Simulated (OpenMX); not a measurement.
# CdSe: 7 runs along one coordinate

System: CdSe (2 atoms in the cell).
Method: Kohn-Sham DFT of a periodic cell, PBE, OpenMX 2013 PBE set, no spin polarisation (OpenMX 3.8.5).

The 7 runs differ only in the geometry, by an even scaling of the cell at fixed fractional positions. The structure derives from a Materials Project entry.

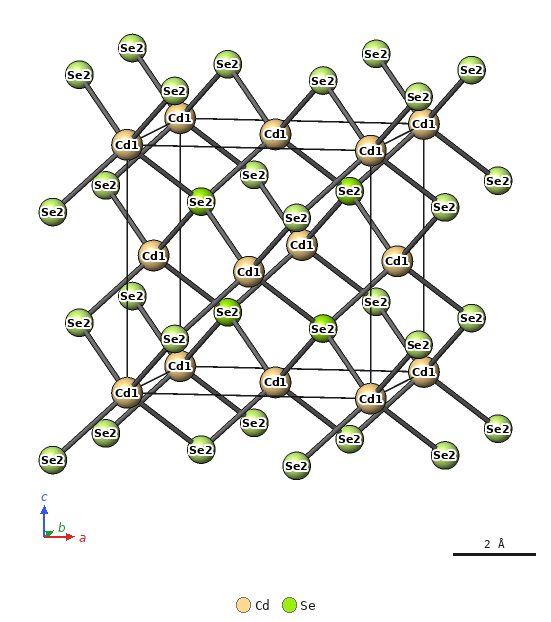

Figure 1. The structure of run 4 (ball-and-stick view of the cell 4 times as large as that of the calculation, set on its symmetry axes, seen slightly off an axis; neighbours outside the cell are drawn fainter; atoms are numbered from 1 in the order of the input).

**Input of run 4**
```
System.CurrrentDirectory             ./
System.Name                          CdSe
DATA.PATH                            ./DFT_DATA13
level.of.stdout                      1
level.of.fileout                     0
Species.Number                       2
<Definition.of.Atomic.Species
  Cd  Cd7.0-s3p2d2           Cd_PBE13
  Se  Se7.0-s3p2d2           Se_PBE13
Definition.of.Atomic.Species>

Atoms.Number                         2
Atoms.SpeciesAndCoordinates.Unit     FRAC
<Atoms.SpeciesAndCoordinates
    1  Cd    0.0000000000    0.0000000000    0.0000000000   6.000  6.000
    2  Se    0.2500000000    0.2500000000    0.2500000000   3.000  3.000
Atoms.SpeciesAndCoordinates>

Atoms.UnitVectors.Unit               Ang
<Atoms.UnitVectors
     0.0000000000    3.0702711986    3.0702711986
     3.0702711986    0.0000000000    3.0702711986
     3.0702711986    3.0702711986    0.0000000000
Atoms.UnitVectors>

scf.XcType                           GGA-PBE
scf.SpinPolarization                 off
scf.ElectronicTemperature            580.226
scf.energycutoff                     260.0
scf.maxIter                          100
scf.EigenvalueSolver                 band
scf.Kgrid                            9 9 9
scf.Mixing.Type                      rmm-diisk
scf.Init.Mixing.Weight               0.05
scf.Min.Mixing.Weight                0.001
scf.Max.Mixing.Weight                0.3
scf.Mixing.History                   25
scf.Mixing.StartPulay                8
scf.criterion                        1.0e-8
scf.stress.tensor                    on
MD.Type                              nomd
```

Command:
```bash
openmx CdSe.dat -nt 1 > CdSe.std
```

Run 2 has the same physical settings and fractional positions; its lattice vectors (Å) are:
```
   0.000000    3.028776    3.028776
   3.028776    0.000000    3.028776
   3.028776    3.028776    0.000000
```

**Results, with one run withheld**

```tsv
run	volume per atom (Å³)	free energy per atom, from the lowest run given (meV)	gap on the mesh (eV)
1	27.206	50.84	0.90
2	27.784	?	?
3	28.363	18.24	0.76
4	28.942	8.42	0.70
5	29.521	2.54	0.64
6	30.100	0.00	0.59
7	30.679	0.49	0.54
```

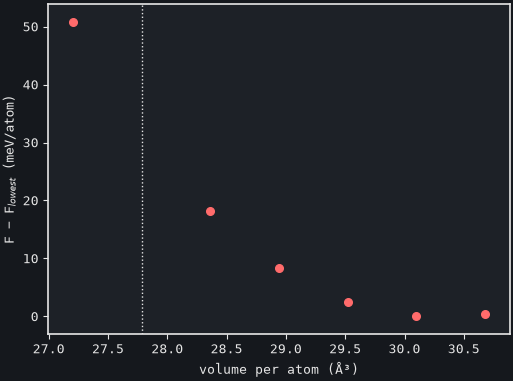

Figure 2. Free energy per atom of the runs given; the dotted line marks run 2.

Fit the runs given and predict run 2.

A cubic polynomial in V^(−2/3) (the Birch–Murnaghan form), fitted to the 6 runs given, misses them by at most 0.05 meV per atom. With x = V^(−2/3) − 0.10571 Å⁻², it reads F = 6.5406 + 4836.4 x + 8.7919e+05 x² + 2.6959e+06 x³ (meV per atom). At run 2 it gives 32.18 meV per atom, and the run itself gives 32.21. The fit has its minimum at 30.285 Å³ per atom, where V d²F/dV² gives 42.7 GPa: the bulk modulus at this level, since symmetry fixes the shape and the positions. The gap on the mesh goes, without turning, from 0.90 eV in run 1 to 0.54 eV in run 7; run 2 has 0.83 eV. These are gaps of this functional on this mesh, which can miss the band edges; they aren't the measured gap.

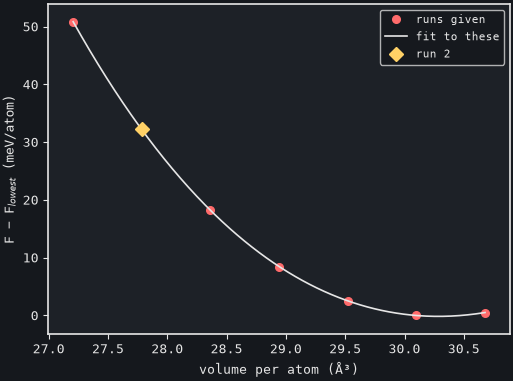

Figure 3. The fit and the withheld run.

**Some lines of the output (run 2)**
```
[...]
  Cell_Volume =    374.997136892309 (Bohr^3)
        Total energy (Hartree) at MD = 1
   kloop=0
   kloop=1
   kloop=364
```

Notes: With a small basis of atomic orbitals these values can differ much from converged plane-wave results.

Run times: 7 timed runs behind this (PBE single point; inputs of 2 atoms) took 60 to 76 s of wall time each (median 62 s), on one thread of Arm Neoverse N1. The hosts were shared with other jobs, which can slow a run.
